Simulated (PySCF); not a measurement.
# AlAs: a changed input and its effect

System: AlAs (2 atoms in the cell).
Method of the first run: Kohn-Sham DFT of a periodic cell in Gaussian orbitals, PBEsol, DZVP-MOLOPT-SR/GTH-PBE, no spin polarisation (PySCF 2.14.0).

The structure derives from an entry of the Crystallography Open Database. Its volume is 0.94 times that of the source entry. Text and figures count atoms from 1; the logs count them from 0 in places.

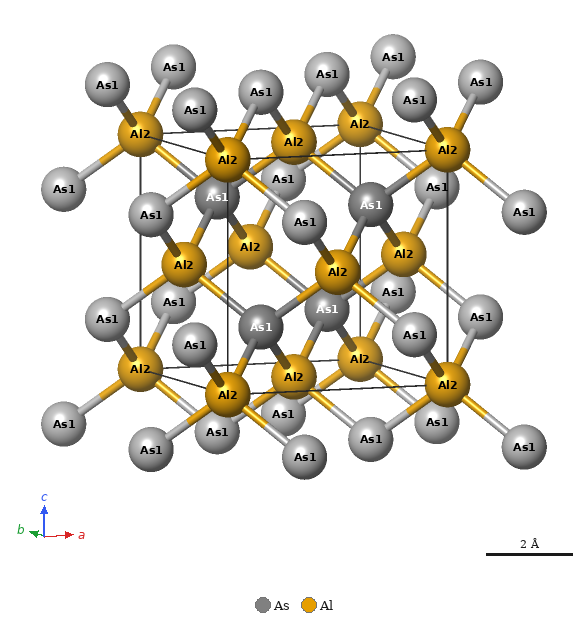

Fig. 1: The input geometry (ball-and-stick view of the cell 4 times as large as that of the calculation, set on its symmetry axes, seen slightly off an axis; neighbours outside the cell are drawn fainter; atoms are numbered from 1 in the order of the input). An atom can appear more than once, as a periodic image.

**Input, the first run**
```python
import json
import numpy as np
from pyscf.pbc import gto, scf, dft, df

cell = gto.Cell()
cell.a = '''
  0.0000000000    2.7726205221    2.7726205221
  2.7726205221    0.0000000000    2.7726205221
  2.7726205221    2.7726205221    0.0000000000'''
cell.atom = '''
As   4.1589307832    4.1589307832    4.1589307832
Al   0.0000000000    0.0000000000    0.0000000000'''
cell.unit = 'A'
cell.basis = {'Al': 'DZVP-MOLOPT-SR-GTH-q3', 'As': 'DZVP-MOLOPT-SR-GTH-q5'}
cell.pseudo = {'Al': 'GTH-PBE-q3', 'As': 'GTH-PBE-q5'}
cell.ke_cutoff = 50  # hartree
cell.exp_to_discard = 0.02
cell.precision = 1e-08
cell.space_group_symmetry = True
cell.symmorphic = False
cell.max_memory = 2940  # MB
cell.verbose = 4
cell.build()

res = {}
kpts = cell.make_kpts([8, 8, 8], space_group_symmetry=True, time_reversal_symmetry=True)
cell.space_group_symmetry = False  # the mesh holds the operations; no search on the supercells of the integral code
mf = dft.KRKS(cell, kpts, xc='pbesol')
mf = mf.multigrid_numint()
mf = mf.smearing(sigma=0.00183747, method='fermi')  # hartree
mf.conv_tol = 1e-07
mf.max_cycle = 60

mf.kernel()
res.update(converged=bool(mf.converged), e_tot=mf.e_tot, nelec=cell.nelectron, nao=cell.nao, mesh=list(map(int, cell.mesh)), a=cell.lattice_vectors().tolist(), coords=cell.atom_coords().tolist(),
           mo_energy=[np.real(x).tolist() for x in mf.mo_energy], mo_occ=[np.real(x).tolist() for x in mf.mo_occ])
res.update(e_free=mf.e_free, e_zero=mf.e_zero)
res.update(kpts=kpts.kpts_scaled_ibz.tolist(), weights=kpts.weights_ibz.tolist())
res['parts'] = {k: float(np.real(v)) for k, v in mf.scf_summary.items() if np.isscalar(v)}
json.dump(res, open('results.json', 'w'))
if not mf.converged:
    raise SystemExit('SCF not converged')

print('levels (eV)')
for i, kp in enumerate(res['kpts'][:40]):
    print('k %7.4f %7.4f %7.4f  ' % tuple(kp), ' '.join('%.3f' % (x * 27.211386) for x in res['mo_energy'][i][:9]))

mf = mf.to_khf()  # unfold to the whole mesh
kpts = mf.kpts
# Mulliken populations
dm, s = np.asarray(mf.make_rdm1()), np.asarray(mf.get_ovlp())
sites = cell.aoslice_by_atom()[:, 2:]
tot = np.einsum('kij,kji->i', dm, s).real / len(kpts)
res['mulliken'] = [cell.atom_charge(i) - tot[a0:a1].sum() for i, (a0, a1) in enumerate(sites)]
print('Mulliken charges', np.round(res['mulliken'], 5))
res['done'] = True
json.dump(res, open('results.json', 'w'))
```

Command:
```bash
OMP_NUM_THREADS=2 python -u run.py > log
```

Hardware: 2 threads of Intel Xeon @ 2.50GHz (Skylake/Cascade Lake), 189 GiB of memory available, shared host.

**Output, shortened to warnings, some set-up lines, iterations and results (the first run)**
```
k-points in IBZ                         weights
[...]
cycle= 1 E= -8.3920128295769  delta_E= -0.0297  |g|= 0.398  |ddm|= 12.8
cycle= 2 E= -8.39312755840277  delta_E= -0.00111  |g|= 0.322  |ddm|= 2.29
cycle= 3 E= -8.39574949035645  delta_E= -0.00262  |g|= 0.00559  |ddm|= 1.04
cycle= 4 E= -8.39575060796867  delta_E= -1.12e-06  |g|= 0.000368  |ddm|= 0.0291
cycle= 5 E= -8.39575061159088  delta_E= -3.62e-09  |g|= 8.12e-06  |ddm|= 0.00192
    sigma = 0.00183747  Optimized mu = 0.228246589568  entropy = 7.51221865894e-07
nelec by numeric integration = 8.000000000002851
    Total E(T) = -8.39575061159164  Free energy = -8.39575061297199  E0 = -8.39575061228181
Extra cycle  E= -8.39575061159164  delta_E= -7.53e-13  |g|= 6.77e-06  |ddm|= 4.48e-05
converged SCF energy = -8.39575061159164
levels (eV)
k  0.0000  0.0000  0.0000   -6.712 5.546 5.546 5.546 8.095 9.934 9.934 9.934 14.879
k  0.5000  0.5000  0.0000   -4.517 -0.163 3.209 3.209 6.862 7.731 16.577 16.577 18.159
k  0.5000  0.5000  0.5000   -5.138 -0.380 4.674 4.674 7.862 10.272 10.272 14.762 17.927
k  0.6250  0.6250  0.0000   -5.016 0.604 3.438 3.438 7.200 8.337 14.894 14.894 16.364
k  0.6250  0.6250  0.6250   -5.474 0.318 4.769 4.769 8.011 10.424 10.424 14.339 16.146
k  0.7500  0.3750  0.3750   -4.552 0.132 1.798 3.608 7.643 10.666 14.156 14.453 14.871
k  0.7500  0.5000  0.2500   -4.479 0.243 2.052 2.440 9.835 11.592 11.663 11.727 16.738
k  0.7500  0.7500  0.0000   -5.870 2.248 4.092 4.092 8.090 9.891 12.702 12.702 13.931
k  0.7500  0.7500  0.2500   -4.886 0.240 2.583 3.808 8.036 10.952 12.313 12.774 16.727
k  0.7500  0.7500  0.3750   -4.811 0.148 2.126 4.098 8.349 11.743 12.311 13.509 14.832
k  0.7500  0.7500  0.5000   -5.239 0.786 2.415 4.588 9.005 11.591 11.662 12.382 13.970
k  0.7500  0.7500  0.7500   -6.087 1.990 5.035 5.035 8.408 10.586 10.586 12.554 14.776
k  0.8750  0.5000  0.3750   -4.500 0.009 2.612 2.771 7.950 8.960 14.172 14.998 16.724
k  0.8750  0.5000  0.5000   -4.644 0.098 2.682 3.368 7.285 8.659 14.915 15.090 17.192
k  0.8750  0.6250  0.2500   -4.717 0.333 1.878 3.488 9.219 11.029 11.964 13.790 14.640
k  0.8750  0.6250  0.3750   -4.605 0.202 2.039 3.139 8.725 10.831 11.954 14.224 15.164
k  0.8750  0.6250  0.5000   -4.925 0.521 2.766 3.322 8.301 9.395 12.370 14.807 16.425
k  0.8750  0.6250  0.6250   -5.381 1.147 3.418 3.805 8.020 9.592 12.599 13.165 16.024
k  0.8750  0.7500  0.3750   -4.845 -0.018 2.645 3.870 9.326 9.858 12.557 13.577 14.578
k  0.8750  0.7500  0.5000   -5.140 0.523 2.796 4.074 9.334 10.152 11.703 12.738 15.748
k  0.8750  0.7500  0.6250   -5.697 1.633 3.416 4.497 9.194 10.255 11.165 12.371 14.543
k  0.8750  0.8750  0.0000   -6.494 4.170 4.999 4.999 9.271 9.523 10.820 10.820 13.910
k  0.8750  0.8750  0.1250   -6.129 2.559 4.586 4.639 9.040 10.030 11.464 11.672 14.001
k  0.8750  0.8750  0.2500   -5.550 0.855 4.136 4.355 8.781 10.263 11.382 12.272 15.856
k  0.8750  0.8750  0.3750   -5.072 -0.172 3.729 4.374 8.625 10.102 10.985 13.960 16.426
k  0.8750  0.8750  0.5000   -5.190 0.062 3.570 4.630 8.756 10.265 10.798 14.149 15.585
k  0.8750  0.8750  0.6250   -5.758 1.380 3.741 5.032 9.119 10.634 10.728 12.555 14.064
[...]
```

For the second run the input was changed thus:
```diff
-  0.0000000000    2.7726205221    2.7726205221
-  2.7726205221    0.0000000000    2.7726205221
-  2.7726205221    2.7726205221    0.0000000000'''
+  0.0000000000    2.8114034545    2.8114034545
+  2.8114034545    0.0000000000    2.8114034545
+  2.8114034545    2.8114034545    0.0000000000'''
-As   4.1589307832    4.1589307832    4.1589307832
+As   4.2171051818    4.2171051818    4.2171051818
```

Predict how the results change.

With the same functional and potentials, the second run lies 35.5 meV per atom lower. The gap on the mesh goes from 1.32 to 1.41 eV. The volume per atom goes from 21.31 to 22.22 Å³. The number of SCF iterations is the same.

**Output, shortened to warnings, some set-up lines, iterations and results (the second run)**
```
k-points in IBZ                         weights
[...]
cycle= 1 E= -8.39436332907748  delta_E= -0.053  |g|= 0.411  |ddm|= 12.7
cycle= 2 E= -8.39532795750479  delta_E= -0.000965  |g|= 0.345  |ddm|= 2.36
cycle= 3 E= -8.39835510422741  delta_E= -0.00303  |g|= 0.00642  |ddm|= 1.08
cycle= 4 E= -8.39835658862166  delta_E= -1.48e-06  |g|= 0.000395  |ddm|= 0.0319
cycle= 5 E= -8.39835659305752  delta_E= -4.44e-09  |g|= 8.52e-06  |ddm|= 0.002
    sigma = 0.00183747  Optimized mu = 0.214819314339  entropy = 3.26564749035e-07
nelec by numeric integration = 8.00000000000261
    Total E(T) = -8.39835659305811  Free energy = -8.39835659365817  E0 = -8.39835659335814
Extra cycle  E= -8.39835659305811  delta_E= -5.93e-13  |g|= 7.38e-06  |ddm|= 4.68e-05
converged SCF energy = -8.39835659305811
levels (eV)
k  0.0000  0.0000  0.0000   -6.876 5.135 5.135 5.135 7.341 9.452 9.452 9.452 14.435
k  0.5000  0.5000  0.0000   -4.822 -0.419 2.893 2.893 6.542 7.322 15.834 15.834 17.280
k  0.5000  0.5000  0.5000   -5.400 -0.595 4.292 4.292 7.295 9.837 9.837 14.236 17.386
k  0.6250  0.6250  0.0000   -5.280 0.298 3.115 3.115 6.839 7.937 14.232 14.232 15.566
k  0.6250  0.6250  0.6250   -5.710 0.064 4.385 4.385 7.439 9.974 9.974 13.671 15.647
k  0.7500  0.3750  0.3750   -4.856 -0.145 1.563 3.276 7.263 10.166 13.547 13.774 14.165
k  0.7500  0.5000  0.2500   -4.789 -0.048 1.809 2.177 9.409 10.949 11.101 11.266 16.021
k  0.7500  0.7500  0.0000   -6.078 1.869 3.744 3.744 7.670 9.368 12.113 12.113 13.338
k  0.7500  0.7500  0.2500   -5.162 -0.030 2.293 3.468 7.634 10.431 11.704 12.239 16.021
k  0.7500  0.7500  0.3750   -5.095 -0.113 1.857 3.745 7.924 11.158 11.788 12.883 14.183
k  0.7500  0.7500  0.5000   -5.489 0.486 2.140 4.213 8.524 11.038 11.137 11.735 13.564
k  0.7500  0.7500  0.7500   -6.283 1.661 4.642 4.642 7.818 10.098 10.098 11.859 14.350
k  0.8750  0.5000  0.3750   -4.807 -0.260 2.331 2.487 7.575 8.501 13.542 14.325 16.020
k  0.8750  0.5000  0.5000   -4.938 -0.176 2.398 3.046 6.929 8.224 14.215 14.451 16.423
k  0.8750  0.6250  0.2500   -5.007 0.045 1.634 3.169 8.776 10.509 11.376 13.248 13.962
k  0.8750  0.6250  0.3750   -4.904 -0.078 1.787 2.838 8.307 10.319 11.384 13.602 14.521
k  0.8750  0.6250  0.5000   -5.196 0.222 2.475 3.012 7.902 8.932 11.780 14.152 15.728
k  0.8750  0.6250  0.6250   -5.620 0.820 3.096 3.467 7.616 9.129 11.990 12.588 15.298
k  0.8750  0.7500  0.3750   -5.127 -0.262 2.341 3.533 8.840 9.384 11.977 12.996 13.996
k  0.8750  0.7500  0.5000   -5.398 0.242 2.493 3.725 8.858 9.643 11.155 12.191 15.145
k  0.8750  0.7500  0.6250   -5.916 1.293 3.097 4.126 8.737 9.623 10.731 11.798 13.997
k  0.8750  0.8750  0.0000   -6.668 3.740 4.614 4.614 8.789 8.809 10.300 10.300 13.531
k  0.8750  0.8750  0.1250   -6.322 2.193 4.217 4.257 8.543 9.404 10.930 11.152 13.513
k  0.8750  0.8750  0.2500   -5.779 0.569 3.767 3.992 8.259 9.748 10.885 11.751 15.220
k  0.8750  0.8750  0.3750   -5.338 -0.401 3.376 4.008 8.093 9.636 10.520 13.367 15.851
k  0.8750  0.8750  0.5000   -5.446 -0.181 3.227 4.251 8.200 9.809 10.337 13.503 15.096
k  0.8750  0.8750  0.6250   -5.974 1.068 3.401 4.636 8.530 10.147 10.240 11.932 13.657
[...]
```

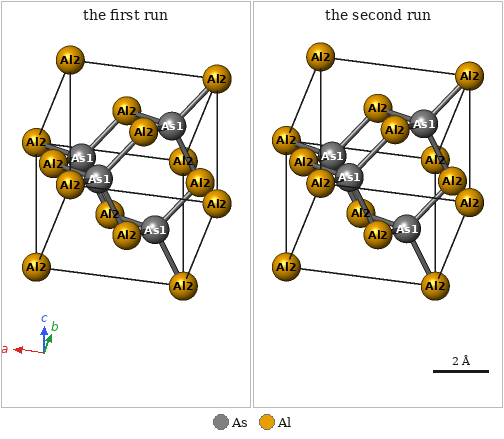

Fig. 2: The two input geometries at one scale (ball-and-stick view of the cell 4 times as large as that of the calculation, set on its symmetry axes, seen at an oblique angle). No atom moves by more than 0.005 Å relative to the cell. Cell: a = b = c 5.545 → 5.623 Å (+1.4 %). Volume +4.3 %. Among the contacts that change: As1–Al2 2.401 → 2.435 Å.

**The two runs side by side**

| quantity | the first run | the second run |
| --- | --- | --- |
| outcome | converged | converged |
| free energy per atom (eV) | −114.2300 | −114.2655 |
| gap on the mesh (eV) | 1.32 | 1.41 |
| volume per atom (Å³) | 21.31 | 22.22 |
| SCF iterations | 5 | 5 |
| irreducible k-points | 29 | 29 |
| basis functions | 26 | 26 |
| wall time (shared host) | 1.9 min | 2.2 min |
